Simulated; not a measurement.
Single-point calculation, with input and output: AgSbTe₂

The run: single-point calculation of AgSbTe₂ (R-3m, 4 atoms in the cell). Method and program: DFT LDA, scalar-relativistic, plane waves, PAW.

The structure derives from an entry of the Crystallography Open Database. The run did not end well. Figures and captions count atoms from 1; the log counts them from 0 in places.

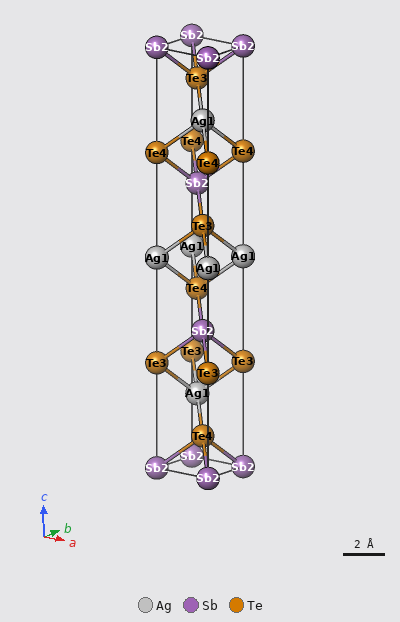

**Figure 1.** The structure as given in the input (ball-and-stick view of the cell 3 times as large as that of the calculation, set on its symmetry axes, seen slightly off an axis; atoms are numbered from 1 in the order of the input). Near neighbours in the crystal (not all of them lie inside the picture): Ag has 6 Te at 3.03 Å; Sb has 6 Te at 3.03 Å; Te has 3 Ag at 3.03 Å and 3 Sb at 3.03 Å.

The input
```yaml
crystal:
  lattice:
    - [2.1449009143, 1.2383591202, 7.00533]
    - [-2.1449009143, 1.2383591202, 7.00533]
    - [0.0, -2.4767182405, 7.00533]
  atoms:
    - { symbol: Ag, position: [0.5, 0.5, 0.5] }
    - { symbol: Sb, position: [0.0, 0.0, 0.0] }
    - { symbol: Te, position: [0.24998, 0.24998, 0.24998] }
    - { symbol: Te, position: [0.75002, 0.75002, 0.75002] }
basis:
  ecutwfc: 420
kpoints:
  mp_grid: { grid: [15, 15, 15] }
hamiltonian:
  xc: lda
scf:
  occupations: { method: gaussian, width: 0.15 }
output:
  forces: true
  stress: true
  eigenvalues: true
```

Run on 1 thread of an Arm (aarch64) CPU, shared host.

The program's output
```
basis.fft_grid_basis auto: the FFT boxes are laid along the combinations [[1, 0, -1], [0, 1, -1], [0, 0, 1]] of the cell's own vectors, 4.290, 4.290 and 7.430 Å long. The dense box has 30×30×50 points. Along the cell's own vectors, as sized, it would have 50×50×50, 2.78 times as many. Of the 12 symmetry operations that the crystal satisfies within crystal.symmetry.tolerance (time reversal apart; of a slab, those that keep its plane) the dense box along the cell's own vectors carries 12, and the one as laid loses 8 of those. basis.fft_grid_basis: typed keeps the cell's own vectors: state it where this run's energies or levels are differenced outside the engine with another run's, or held beside a run that keeps those vectors.
Engine: dft, aarch64-unknown-linux-gnu
Pseudopotentials: kind: paw
Pseudopotential: Ag, paw, valence charge 19, recommended cutoff 420 eV (normal), Ag.paw
Pseudopotential: Sb, paw, valence charge 15, recommended cutoff 420 eV (normal), Sb.paw
Pseudopotential: Te, paw, valence charge 16, recommended cutoff 420 eV (normal), Te.paw
Functional definition: SPW92
  exchange = slater_x
  correlation = pw_c
Crystal: 4 atoms, lattice volume = 111.644 Å³
Basis set: ecut = 420 eV, 2171 PW (Γ), FFT grids on a1−a3, a2−a3, a3
Bands: 40, of which v1, the nominal top of the filled ones, is band 33 counted from 1 (32 counted from 0)
Symmetry: 12 space group operations
Space group: R-3m (ITA 166), of the structure as read, at distance tolerance 4.8e-5 Å
k-points: 344 of 3375
Non-local potential: Ag, projectors of the file, l = 0: 3, l = 1: 2, l = 2: 2, l = 3: 1
Non-local potential: Sb, projectors of the file, l = 0: 2, l = 1: 2, l = 2: 2, l = 3: 2
Non-local potential: Te, projectors of the file, l = 0: 2, l = 1: 2, l = 2: 2, l = 3: 2
PAW form: soft (Blöchl's): semilocal exchange-correlation on the pseudo side does not see the compensation charge
PAW frozen core: Ag, regenerated for the run's functional, and the local potential with it (the file was generated under x = pbe(κ = 0.804, μ = 0.2195149727645171), c = pbe(β = 0.06672455060314922))
PAW frozen core: Sb, regenerated for the run's functional, and the local potential with it (the file was generated under x = pbe(κ = 0.804, μ = 0.2195149727645171), c = pbe(β = 0.06672455060314922))
PAW frozen core: Te, regenerated for the run's functional, and the local potential with it (the file was generated under x = pbe(κ = 0.804, μ = 0.2195149727645171), c = pbe(β = 0.06672455060314922))
PAW one-centre angular grid: Ag, 590 points (default); XC on 64 Gauss nodes
PAW one-centre angular grid: Sb, 590 points (default); XC on 64 Gauss nodes
PAW one-centre angular grid: Te, 590 points (default); XC on 64 Gauss nodes
Initial density: superposition of atomic densities (neutral atoms: chi_scale 0, normalization atom), corrected by the library's trained network
Initial wavefunctions: pseudopotential atomic-orbital guess
Functional: x = slater, c = lda
SCF iter   1: F=—  HF=-27448.511346 eV  |F-HF|=—  |Δ(HF+E_count)|=         —  Δρ=7.37e-3  dr2=4.05e-2  ethr=1.77e-3  ⟨swp⟩=7.7  Hψ=57262  notcnv=0
preconditioner: auto → LDOS  [metal: Δε(μ)=0.016 eV  Ē_g=8.601 eV  σ=0.150 eV  W_gap=0.06  n_scr=28 (ndim 8)  ℏωp=18.6 eV  f_vac=0.014  D(μ)=1.16/eV (n_scr^D=2)  β→1.0]
SCF iter   2: F=—  HF=-27448.510936 eV  |F-HF|=—  |Δ(HF+E_count)|=   4.10e-4  Δρ=6.34e-3  dr2=3.70e-2  ethr=6.14e-5  ⟨swp⟩=2.0  Hψ=27922  notcnv=0  defer=18
SCF iter   3: F=—  HF=-27448.498496 eV  |F-HF|=—  |Δ(HF+E_count)|=   1.24e-2  Δρ=1.13e-3  dr2=1.25e-3  ethr=5.60e-5  ⟨swp⟩=2.0  Hψ=24494  notcnv=0  defer=18
SCF iter   4: F=—  HF=-27448.498141 eV  |F-HF|=—  |Δ(HF+E_count)|=   3.55e-4  Δρ=1.74e-4  dr2=3.61e-5  ethr=1.89e-6  ⟨swp⟩=2.0  Hψ=24161  notcnv=0  defer=18
```

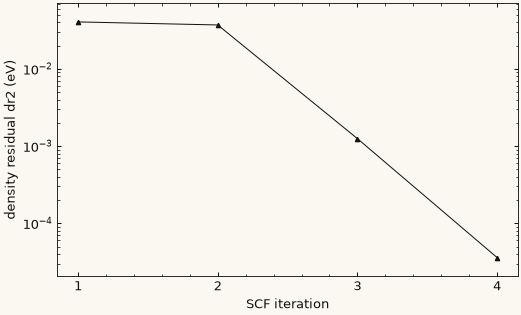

**Figure 2.** Convergence of the self-consistent field: density residual dr2 against the SCF iteration. The run ended after 4 iterations.

```
Error: SIGTERM received: cancelled by the caller after 4 completed SCF iterations
```

What the run reported

```tsv
quantity	value
outcome	stopped at the time limit
space group (tolerance 0.01 Å)	R-3m (166)
wall time	33 s
peak memory	1 GiB
```

The run was cut off by its time limit, so the output is incomplete.
